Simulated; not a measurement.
```cif
data_structure
_symmetry_space_group_name_H-M 'P 1'
_symmetry_Int_Tables_number 1
_cell_length_a 15.6704
_cell_length_b 2.2923
_cell_length_c 16.0625
_cell_angle_alpha 90.000
_cell_angle_beta 92.031
_cell_angle_gamma 90.000
_cell_volume 576.61
loop_
_atom_site_label
_atom_site_type_symbol
_atom_site_fract_x
_atom_site_fract_y
_atom_site_fract_z
_atom_site_occupancy
Cu1 Cu 0.50000 0.50000 0.50000 1
```

Space group P2/m; a cell that goes back to a database of computed crystals (as listed there, or changed since), not necessarily the ambient phase; computed without spin polarisation.

Level of theory: DFT PBE+D3(BJ), scalar-relativistic, plane waves, PAW.

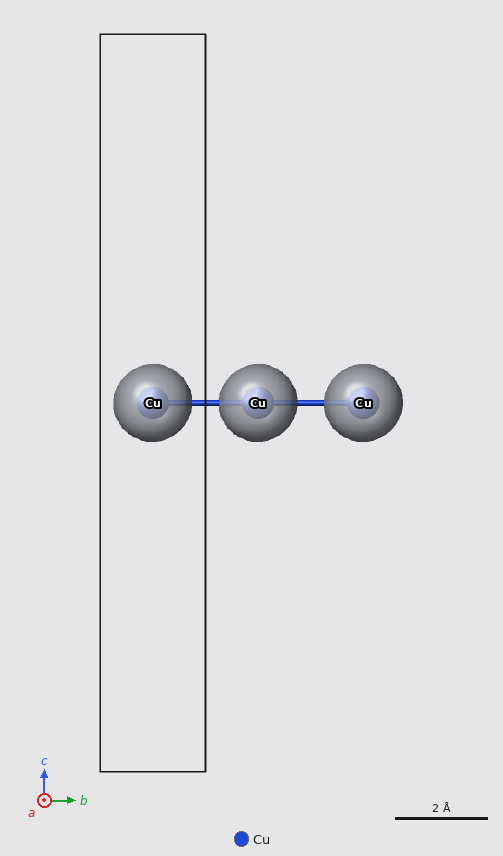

Cu. Isosurface of the valence electron density at 0.8 e/Å³ (grey), seen along the a axis. Sticks mark near contacts.

The density is the valence pseudo-density of a PAW calculation; it isn't the true density close to the nuclei.

### What does this surface tell about the bonding?

At this value the density breaks into separate islands; it holds about 85 % of the electrons treated as valence (semicore included). It bridges none of the near contacts. It is pinched off along the shortest Cu–Cu (2.29 Å) contacts. On the grid the lowest density along these lines, outside the cores, is 0.37 e/Å³ (Cu–Cu, 2.29 Å).

### Does the calculation make it a metal, or give it a gap?

It is metallic or semimetallic at this level of theory: no gap opens.

The PBE+D3(BJ) single point behind this took 48 s (wall time) on 2 threads of AMD EPYC 7R43 (Zen 3), with a peak memory of 1.3 GiB. Launch command: `dft run input.yaml --threads 2 --pin off --max-ram 5120MiB --backend cpu --events-out ev --progress --plain --runs-dir out`. The host was shared, so the time is rough. The program was a development build.
